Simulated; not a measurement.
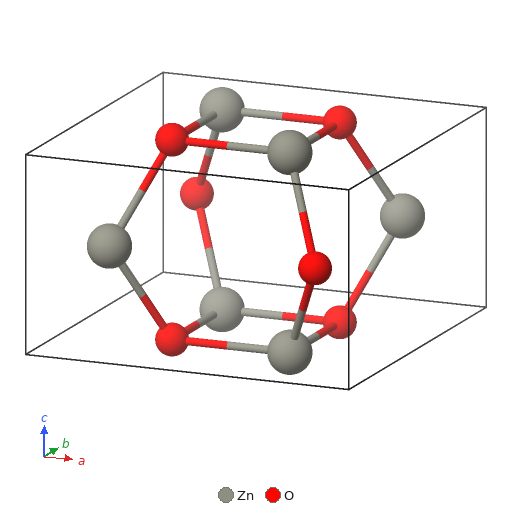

System: ZnO, space group P4_2/mnm (No. 136). The picture shows the cell.

Starting cell:
```
CELL_PARAMETERS angstrom
5.51349 0.00000 0.00000
0.00000 5.51349 0.00000
0.00000 0.00000 3.24250
ATOMIC_POSITIONS crystal
Zn 0.18208 0.18208 0.50000
Zn 0.81792 0.81792 0.50000
Zn 0.68208 0.31792 0.00000
Zn 0.31792 0.68208 0.00000
O 0.81797 0.18203 0.50000
O 0.18203 0.81797 0.50000
O 0.68203 0.68203 0.00000
O 0.31797 0.31797 0.00000
```

Method: homogeneous strain of a crystal along one Voigt pattern with engineering shear, fractional coordinates fixed, by plane-wave density functional theory with PAW datasets, free energies less that of the undisturbed cell, pressure positive in compression; scalar-relativistic. Level: PBEsol, no spin polarisation.

- wave cutoff: 420 eV
- k mesh: 6×6×8
- occupations: Gaussian
- smearing width: 0.05 eV
- k shift: (0, 0, 0) (mesh steps)
- start: relaxed
- strain pattern: (0, 0, 0, 0, 1, 0) (xx yy zz yz xz xy with engineering shear)

The points at strain −0.045, −0.015, 0.03 and 0.06 follow from computed ones by symmetry.

What does the calculation give for the energy change, tensile stress summed over the strain pattern, pressure and gap on the k mesh against strain? The strain takes the values −0.0600, −0.0450, −0.0300, −0.0150, 0.0000, 0.0075, 0.0150, 0.0225, 0.0300, 0.0375, 0.0450, 0.0525, 0.0600.

The energy change is 9.91 meV/atom at strain −0.0600 and 9.91 meV/atom at 0.0600; the lowest computed point is at strain 0.0000 (0.00 meV/atom), in a single well. The tensile stress summed over the strain pattern rises from −4.290 GPa at strain −0.0600 to 4.290 GPa at 0.0600, and changes sign near 0.000. The pressure goes from 0.252 GPa at strain −0.0600 to 0.252 GPa at 0.0600, not monotonically, with a low of −0.021 GPa at 0.0000, and changes sign near −0.016 and 0.017. The gap on the k mesh stays open and runs from 0.678 eV at strain −0.0600 to 0.678 eV at 0.0600, with its largest value, 0.705 eV, at 0.0000.

```csv
strain,energy change (meV/atom),tensile stress summed over the strain pattern (GPa),pressure (GPa),gap on the k mesh (eV)
-0.0600,9.91,-4.290,0.252,0.678
-0.0450,5.56,-3.221,0.132,0.690
-0.0300,2.46,-2.149,0.046,0.698
-0.0150,0.60,-1.075,-0.005,0.704
0.0000,0.00,0.000,-0.021,0.705
0.0075,0.14,0.538,-0.018,0.705
0.0150,0.60,1.075,-0.005,0.704
0.0225,1.38,1.612,0.016,0.702
0.0300,2.46,2.149,0.046,0.698
0.0375,3.85,2.686,0.085,0.694
0.0450,5.56,3.221,0.132,0.690
0.0525,7.58,3.756,0.188,0.684
0.0600,9.91,4.290,0.252,0.678
```

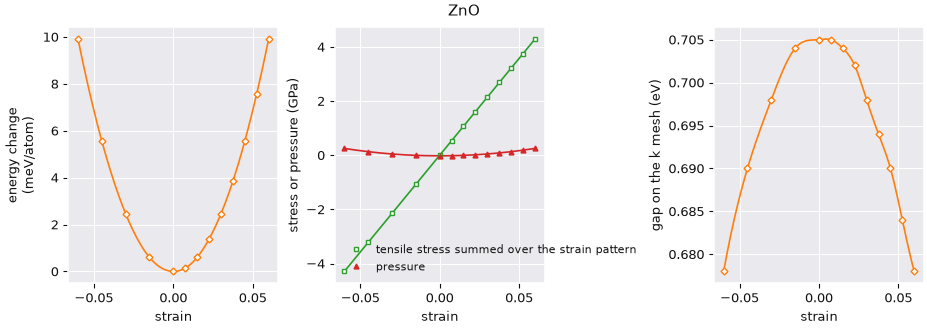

Cost: 9 of the runs behind this (PBEsol single point; inputs of 8 atoms) took 9.8 to 18 s of wall time each (median 14 s), on 2 threads of Intel Xeon at 2.7 GHz. Launch command: `dft run input.yaml --threads 2 --pin off --max-ram 5120MiB --backend cpu --events-out ev --progress --plain --runs-dir out`. The hosts were shared, so the times are rough. The program was a development build.
